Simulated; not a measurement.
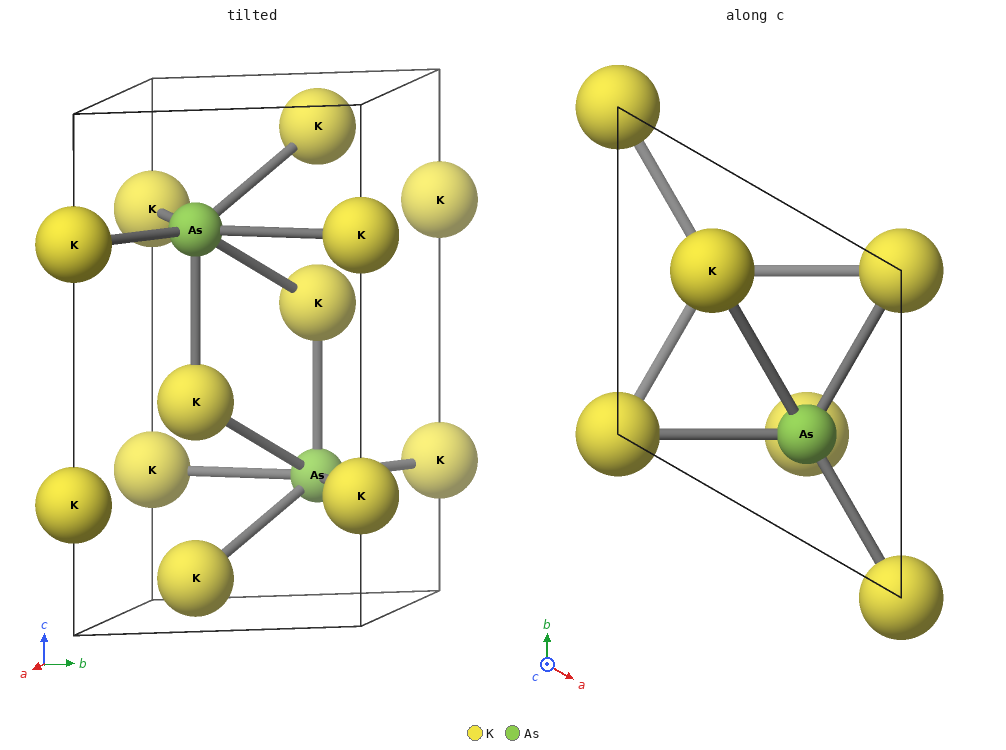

Ball-and-stick representation of a periodic structure, projected slightly off an axis and along the c axis. The outline marks the conventional unit cell.

K$_{3}$As, space group P6_3/mmc (No. 194), a = 5.790 Å, b = 5.790 Å, c = 10.248 Å, α = 90.00°, β = 90.00°, γ = 120.00°. The structure comes from a structure listed in the Materials Project. Earlier steps of the study may have refined or changed the cell and positions. The program was used for an electronic-structure calculation on it.

This one geometry was computed with an electronic-structure code (DFT, plane waves, PAW) at six levels of theory: PBE0, HSE06, LC-wPBE, r2SCAN, PBE and PBE with spin-orbit coupling. It was relaxed beforehand with r2SCAN.

### How does the band gap change with the level of theory?

PBE with spin-orbit coupling: a gap of 0.16 eV, indirect; PBE: a gap of 0.17 eV, indirect; r2SCAN: a gap of 0.52 eV, indirect; HSE06: a gap of 0.69 eV, indirect; PBE0: a gap of 1.27 eV, indirect; LC-wPBE: a gap of 4.68 eV, direct.

### Collect the results in a table.

| level | cutoff (eV) | k-mesh of the run's cell | gap (eV) | pressure (GPa) |
| --- | --- | --- | --- | --- |
| PBE0 | 420 | 6×6×2 | 1.27 | 0.1 |
| HSE06 | 420 | 6×6×2 | 0.69 | 0.2 |
| LC-wPBE | 420 | 6×6×2 | 4.68 | -0.4 |
| r2SCAN | 500 | 6×6×4 | 0.52 | 0.0 |
| PBE | 420 | 6×6×4 | 0.17 | 0.5 |
| PBE with spin-orbit coupling | 420 | 6×6×4 | 0.16 | 0.5 |

Gaps are taken on the k-mesh, the band path or extra points of each run.

Run times: 6 timed runs behind this (inputs of 8 atoms) took 8.4 to 69 s of wall time each (median 35 s), on 2 threads of AMD EPYC 7R13 (Zen 3), plus one NVIDIA H100 GPU for 4 of the runs. Of these: PBE band structure, 15 s on 2 threads; PBE0 single point, 69 s on one NVIDIA H100 GPU, with 2 threads. Each time covers all that its run computed. The hosts were shared, so the times are rough. The program was a development build.
